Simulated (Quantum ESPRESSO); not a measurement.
System: WO3, space group Pm-3m, 4 atoms in the cell.

```xyz
4
Lattice="3.8062 0.0000 0.0000 0.0000 3.8062 0.0000 0.0000 0.0000 3.8062" Properties=species:S:1:pos:R:3 pbc="T T T"
W     0.0000    0.0000    0.0000
O     1.9031    0.0000    0.0000
O     0.0000    1.9031    0.0000
O     0.0000    0.0000    1.9031
```

Computed with Quantum ESPRESSO: PBE, PseudoDojo 0.4 FR PBE standard, spin-orbit coupling, no magnetisation, 7×7×7 k mesh, 1143 eV cutoff.

Predict the main features of the band structure. The path is Γ–X–M–Γ–R–X|M–R.

The material is gapped. The gap along this path is 0.48 eV and indirect, from the valence-band top at R to the conduction-band bottom at Γ; the smallest direct gap is 1.47 eV, at Γ. At M the top valence band lies only 0.02 eV lower. The direct gaps are 1.73 eV at X, 1.47 eV at Γ and 3.99 eV at M.

LDA, GGA and most meta-GGA functionals understate gaps. The cell is at 3 GPa in this functional. The usual form of WO3 is monoclinic.

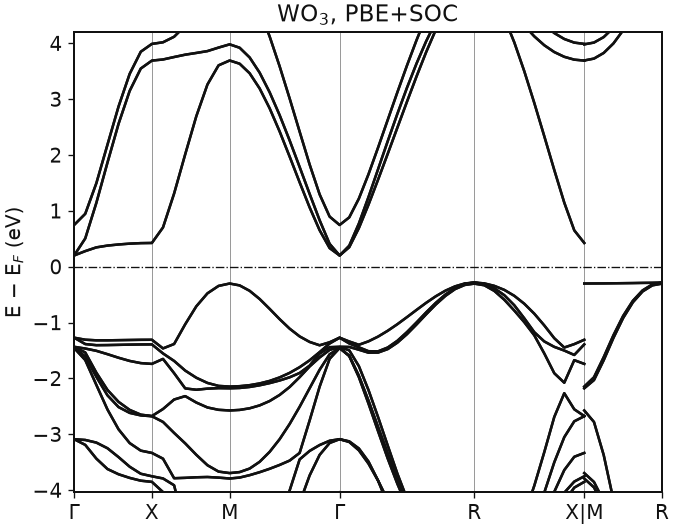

Band structure. Energies are counted from the Fermi level.

Cost: the PBE band structure with spin-orbit coupling behind this (4 atoms in its input) took 12 min of wall time on one thread of Arm Neoverse V1. The host was shared with other jobs, which can slow a run. Quantum ESPRESSO was version 7.5.
